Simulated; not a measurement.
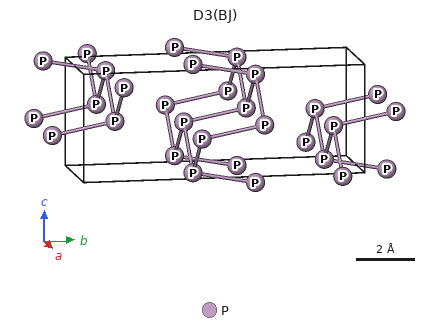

Crystalline P (set up in Cmce), relaxed (cell and atoms) with several dispersion corrections. The picture shows the result with D3(BJ). The picture is a ball-and-stick view of the conventional cell (2 times the calculation's cell), seen slightly off an axis. Lengths and directions refer to the drawn axes.

Computed with an electronic-structure code: PBEsol, built-in PAW. Settings: plane-wave cutoff 420 eV; k-point mesh 8 × 8 × 6; occupations fermi-dirac; smearing width 0.05 eV; no spin polarisation; cell and atoms relaxed; force threshold 0.01 eV/Å.

```csv
dispersion correction,volume (Å³/atom),a (Å),b (Å),c (Å)
D3(BJ),15.780,3.340,9.919,3.811
none,17.873,3.316,10.272,4.198
D3(BJ)-ATM,?,?,?,?
D4,16.196,3.342,10.019,3.869
```

Q: Estimate the missing row from the others, and compare with the calculation.

A: With D3(BJ)-ATM the volume falls between D3(BJ) (15.780) and D4 (16.196). The calculation gives 15.964 Å³/atom (a = 3.341 Å, b = 9.962 Å, c = 3.837 Å). In order of volume: D3(BJ) < D3(BJ)-ATM < D4 < none; the spread is 13.3 %.

Whether another phase lies lower wasn't checked.

Cost: 4 timed runs behind this (inputs of 4 atoms) took 9.1 to 13 s of wall time each, on 2 threads of AMD EPYC 9R45 (Zen 5). Among them: PBEsol cell relaxation, 9.1 s; PBEsol+D4 cell relaxation, 10 s; PBEsol+D3(BJ) cell relaxation, 12 s. Each time covers all that its run computed. The hosts were shared with other jobs. The program was a development build.
